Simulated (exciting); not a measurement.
# Cu: 7 runs along one coordinate

System: Cu (P6₃/mmc, 2 atoms in the cell).
Method: Kohn-Sham DFT of a periodic cell, PBEsol, all-electron LAPW+lo, shipped species files, no spin polarisation (exciting sodium).

The 7 runs differ only in the geometry, by an even scaling of the cell at fixed fractional positions. The structure derives from a Materials Project entry.

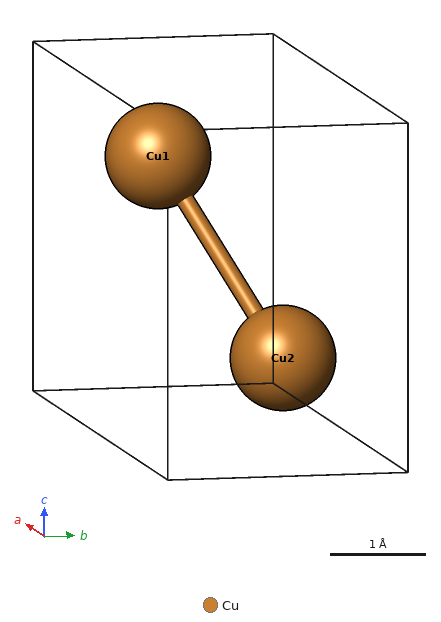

Figure 1. The structure of run 4 (ball-and-stick view of the cell of the calculation, seen at an oblique angle; atoms are numbered from 1 in the order of the input). An atom can appear more than once, as a periodic image.

**Input of run 4**
```
<input>
  <title>Cu</title>
  <structure speciespath="./" tshift="false">
    <crystal scale="1">
      <basevect>4.788748679248 0.000000000000 0.000000000000</basevect>
      <basevect>-2.394374339624 4.147178008583 0.000000000000</basevect>
      <basevect>0.000000000000 0.000000000000 7.771632858078</basevect>
    </crystal>
    <species speciesfile="Cu.xml" rmt="2">
      <atom coord="0.666666666700 0.333333333300 0.750000000000"/>
      <atom coord="0.333333333300 0.666666666700 0.250000000000"/>
    </species>
  </structure>
  <groundstate do="fromscratch" ngridk="12 12 7" rgkmax="9" gmaxvr="14" lmaxapw="10" lmaxmat="10" lmaxvr="8" xctype="GGA_PBE_SOL" stype="Fermi Dirac" swidth="0.00183747" nempty="18" ValenceRelativity="iora*" epsengy="1e-05" epspot="1e-05" maxscl="60" tforce="true" outputlevel="normal"/>
</input>
```

Command:
```bash
OMP_NUM_THREADS=1 exciting_smp
```

Lattice vectors (Å) and fractional positions of run 4:
```
   2.534097    0.000000    0.000000
  -1.267048    2.194592    0.000000
   0.000000    0.000000    4.112571
Cu  0.666667  0.333333  0.750000
Cu  0.333333  0.666667  0.250000
```

Run 5 has the same physical settings and fractional positions; its lattice vectors (Å) are:
```
   2.550879    0.000000    0.000000
  -1.275440    2.209126    0.000000
   0.000000    0.000000    4.139807
```

**Results, with one run withheld**

| run | volume per atom (Å³) | free energy per atom, from the lowest run given (meV) |
| --- | --- | --- |
| 1 | 10.749 | 17.50 |
| 2 | 10.978 | 6.40 |
| 3 | 11.207 | 0.53 |
| 4 | 11.436 | 0.00 |
| 5 | 11.664 | ? |
| 6 | 11.893 | 12.25 |
| 7 | 12.122 | 23.91 |

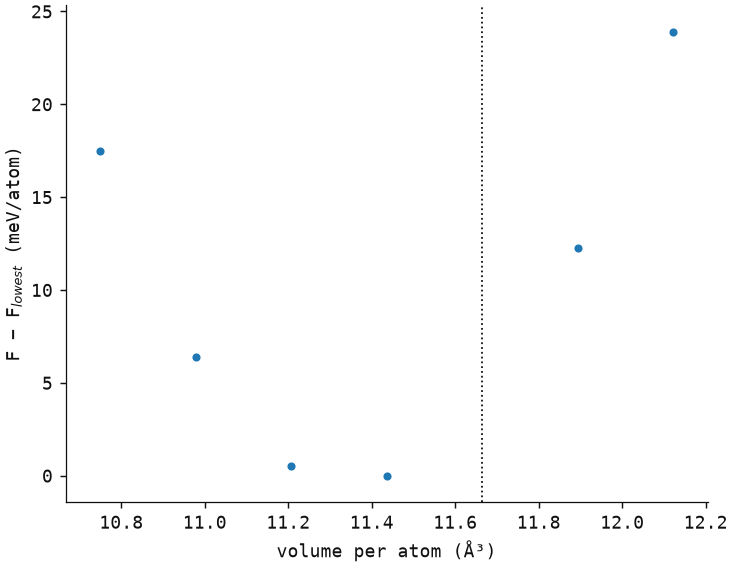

Figure 2. Free energy per atom of the runs given; the dotted line marks run 5.

Estimate the energy of run 5 from the others.

A cubic polynomial in V^(−2/3) (the Birch–Murnaghan form), fitted to the 6 runs given, misses them by at most 0.15 meV per atom. With x = V^(−2/3) − 0.19765 Å⁻², it reads F = −0.24496 − 258.27 x + 3.3483e+05 x² + 2.2647e+05 x³ (meV per atom). At run 5 it gives 4.05 meV per atom, and the run itself gives 4.08. The fit has its minimum at 11.347 Å³ per atom, where V d²F/dV² gives 165 GPa. Cell shape and fractional positions are held, so this is the stiffness under even scaling; the relaxed bulk modulus wasn't computed.

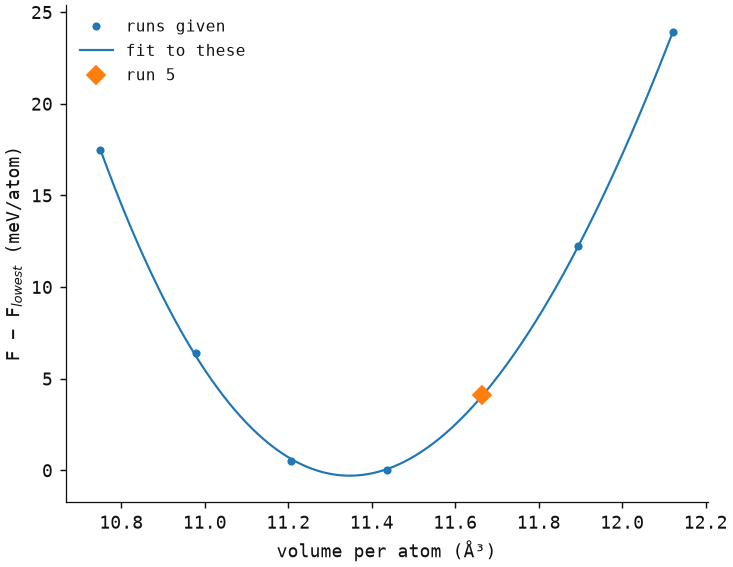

Figure 3. The fit and the withheld run.

**Some lines of the output (run 5)**
```
[...]
 Absolute change in total energy   (target) :  0.400089E-03  ( 0.100000E-04)
 Total energy                               :     -3307.38735676
 Fermi energy                               :         0.29486964
 DOS at Fermi energy (states/Ha/cell)       :        27.60961758
 Absolute change in total energy   (target) :  0.139161E-04  ( 0.100000E-04)
 Total energy                               :     -3307.38735946
 Fermi energy                               :         0.29486963
 DOS at Fermi energy (states/Ha/cell)       :        27.60961698
 Absolute change in total energy   (target) :  0.269524E-05  ( 0.100000E-04)
 Total energy                               :     -3307.38736024
 DOS at Fermi energy (states/Ha/cell)       :        27.60961616
 Absolute change in total energy   (target) :  0.779906E-06  ( 0.100000E-04)
 Total energy                               :     -3307.38736014
 DOS at Fermi energy (states/Ha/cell)       :        27.60961629
```

Wall time of the runs with 2 atoms in the input: PBEsol single point, 2.4 min; PBEsol equation of state (6 runs), 2.5 to 2.9 min each. They ran on one thread of Arm Neoverse V1. This isn't a like-for-like benchmark. The hosts were shared with other jobs.
